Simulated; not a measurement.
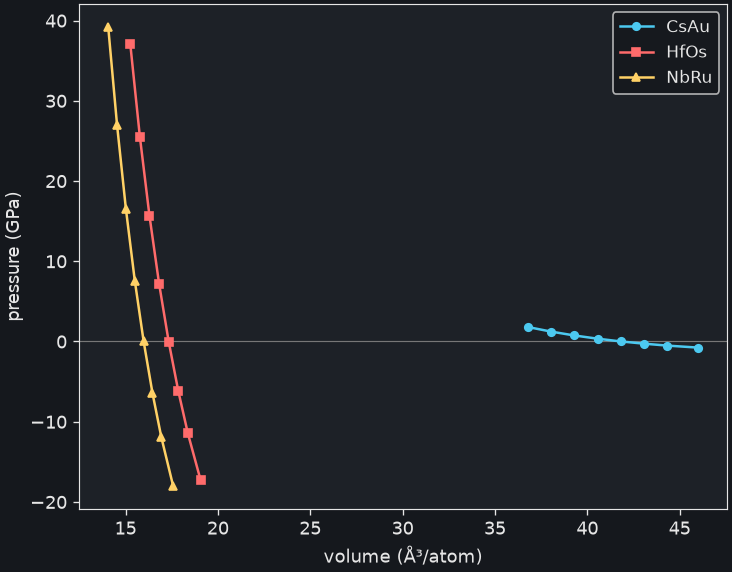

The figure shows the pressure against volume, with one curve for each compound, for CsAu, HfOs and NbRu (all in space group Pm-3m (No. 221)).

How it was computed, with an electronic-structure code: third-order Birch-Murnaghan fit to density functional energies at scaled volumes of the given relaxed cell, shape and atoms relaxed at each volume (as far as symmetry leaves them free); energies count from the fitted minimum; plane waves with PAW datasets, Γ-centred k mesh. Level: PBE, no spin polarisation.

wave cutoff 420 eV; occupations Gaussian.

Settings that differ: CsAu: k mesh 6×6×6, smearing width 0.02 eV; HfOs: k mesh 14×14×14, smearing width 0.1 eV; NbRu: k mesh 14×14×14, smearing width 0.1 eV.

Order the curves by fitted equilibrium volume, smallest first.

Answer. NbRu 15.97, HfOs 17.33, CsAu 41.82 Å³/atom.

Order the curves by fitted bulk modulus, smallest first.

Answer. CsAu 10, HfOs 222, NbRu 233 GPa.

The computed values:

CsAu:
```tsv
volume (Å³/atom)	pressure (GPa)
36.792	1.79
38.046	1.22
39.301	0.74
40.555	0.34
41.809	0.00
43.064	-0.28
44.318	-0.52
45.990	-0.77
```

HfOs:
```tsv
volume (Å³/atom)	pressure (GPa)
15.253	37.09
15.773	25.53
16.293	15.66
16.813	7.21
17.333	-0.02
17.853	-6.18
18.373	-11.47
19.066	-17.33
```

NbRu:
```tsv
volume (Å³/atom)	pressure (GPa)
14.060	39.18
14.540	26.93
15.019	16.48
15.498	7.58
15.978	0.00
16.457	-6.45
16.936	-11.95
17.575	-18.02
```

Wall time of the runs with 2 atoms in the input, where recorded: PBE single point (21 runs), 3.6 to 18 s each; PBE cell relaxation (3 runs), 8.9 to 91 s each. They ran on one thread of Arm Neoverse V1 or Intel Xeon at 2.5 GHz (Skylake/Cascade Lake). Each time covers all that its run computed. The hosts were shared, and the program was a development build.
